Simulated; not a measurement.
**Ti3Al: density, localisation and related maps**

The calculation's input:

```
crystal:
  lattice:
    - [0.0, 3.191521294, 3.191521294]
    - [3.191521294, 0.0, 3.191521294]
    - [3.191521294, 3.191521294, 0.0]
  atoms:
    - { symbol: Ti, position: [0.75, 0.75, 0.75], spin: 0.22 }
    - { symbol: Ti, position: [0.25, 0.25, 0.25], spin: 0.22 }
    - { symbol: Ti, position: [0.0, 0.0, 0.0], spin: 0.96 }
    - { symbol: Al, position: [0.5, 0.5, 0.5] }
basis:
  ecutwfc: 420
kpoints:
  mp_grid: { grid: [10, 10, 10] }
hamiltonian:
  xc: pbesol
scf:
  occupations: { method: gaussian, width: 0.15 }
output:
  forces: true
  stress: true
  eigenvalues: true
  populations: true
  write_density: true
  write_potential: true
  elf: true
  volumetric_format: npy
magnetization:
  spin_polarized: true
```

Launched as:

```sh
dft run input.yaml --threads 2 --pin off --max-ram 5120MiB --backend cpu --events-out ev --progress --plain --runs-dir out
```

Below, planes, directions and counts refer to the conventional cell (a = 6.38 Å, b = 6.38 Å, c = 6.38 Å, α = 90.00°, β = 90.00°, γ = 90.00°).

Space group Fm-3m; a cell that goes back to a database of computed crystals (as listed there, or changed since), not necessarily the ambient phase; spin-polarised.

Level of theory: DFT PBEsol, scalar-relativistic, plane waves, PAW.

In a PAW calculation such maps are meaningful between the atoms, not at the nuclei.

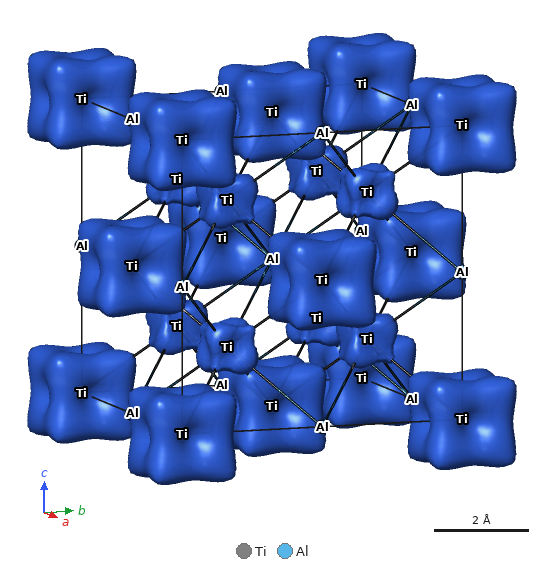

Figure 1. Isosurfaces of the magnetisation density (up minus down) at +0.05 (blue) and −0.05 e/Å³ (red), seen at an oblique angle. Sticks mark near contacts.

**Where is the spin, and how is it ordered?**

The largest spin moments sit on Ti: +0.9 μB (×4) in one cell of 16 atoms, with smaller moments on other sites: Ti (up to +0.21 μB): parallel moments (a ferromagnetic arrangement) in this solution. The cell of the calculation (4 atoms) carries 1.7 μB of net spin moment. Only one sign reaches the isovalue.

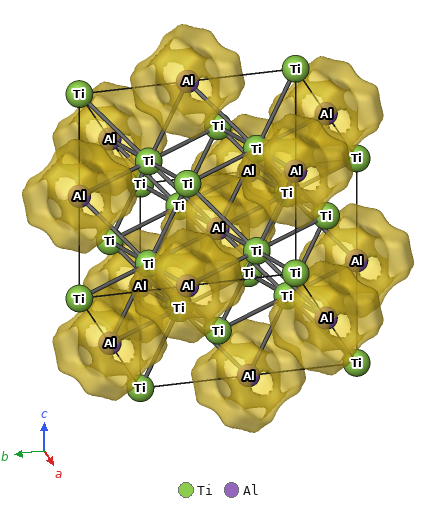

Figure 2. Isosurface of the ELF at 0.6 (yellow), seen at an oblique angle. Core shells and regions of very low density are left out. Sticks mark near contacts.

**Describe the localisation domains.**

At this value the surface marks out four regions wrapped around Al (the valence shell of each), counted in one cell of 16 atoms. Regions shared between cells count once. Along the contacts the grid gives the following. Ti–Al (2.76 Å): the ELF is about 0.30 at the midpoint. Ti–Ti (2.76 Å): the ELF is about 0.20 at the midpoint: no shared electron pair shows on this line.

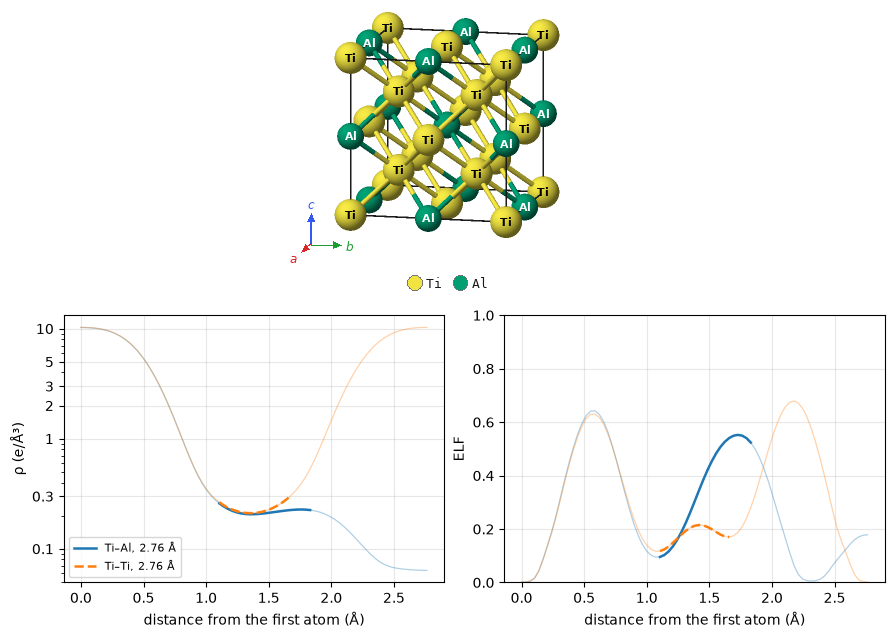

Figure 3. Valence charge density (pseudo) and ELF along straight lines between neighbouring atoms. Thin, pale parts lie inside the atomic spheres. The structure is drawn too.

**What can be read from the curves?**

Ti–Al (2.76 Å): the density is about 0.21 e/Å³ at the midpoint; the ELF is about 0.30 at the midpoint.
Ti–Ti (2.76 Å): the density is about 0.21 e/Å³ at the midpoint; the ELF is about 0.20 at the midpoint (no shared electron pair shows on this line).

**Does the calculation make it a metal, or give it a gap?**

It is gapless in this calculation (a metal or semimetal).

Time and hardware: the PBEsol single point behind this (4 atoms in its input) took 8.7 s of wall time on 2 threads of Arm Neoverse V1, with a peak memory of 0.48 GiB. The host was shared with other jobs. The program was a development build.
